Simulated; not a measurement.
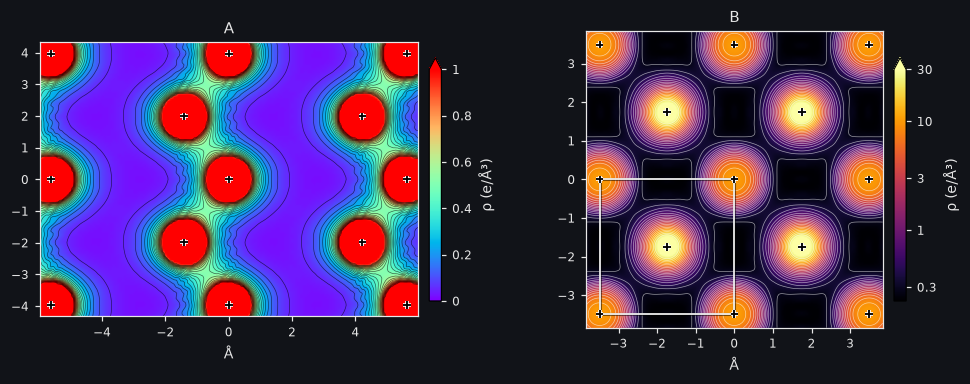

The valence pseudo-density of 2 systems, each on a plane through atoms (crosses mark nuclei in the plane).

All numbers below come from DFT LDA, scalar-relativistic, plane waves, PAW.

System 1: Ge, the (110) plane of the conventional cell. Space group Fd-3m; a cell that goes back to a database of computed crystals (as listed there, or changed since), not necessarily the ambient phase.

```xyz
8
Lattice="3.9750 -3.9750 0.0000 3.9750 3.9750 0.0000 0.0000 0.0000 5.6214" Properties=species:S:1:pos:R:3 pbc="T T T"
Ge    0.0000    0.0000    0.0000
Ge    3.9750    0.0000    0.0000
Ge    1.9875   -1.9875    2.8107
Ge    1.9875    1.9875    2.8107
Ge    1.9875    0.0000    1.4054
Ge    5.9624    0.0000    1.4054
Ge    3.9750   -1.9875    4.2161
Ge    3.9750    1.9875    4.2161
```

System 2: TiCo₃, the (001) plane of the conventional cell. Space group Pm-3m; computed without spin polarisation.

Q: Which map belongs to which system?

A: Panel A is system 1, Ge: the plane holds Ge. Ge–Ge (2.43 Å): ρ is about 0.51 e/Å³ halfway. Panel B is system 2, TiCo₃: the plane holds Ti and Co. Ti–Co (2.47 Å): ρ at the midpoint is about 0.35 e/Å³.

Wall time of the runs: LDA single point (2 atoms), 3 s on 4 threads of Arm Neoverse V2; LDA cell relaxation (4 atoms), 19 s on 2 threads of Arm Neoverse V1. The times give a sense of scale, and aren't a controlled comparison. The hosts were shared, and the program was a development build.
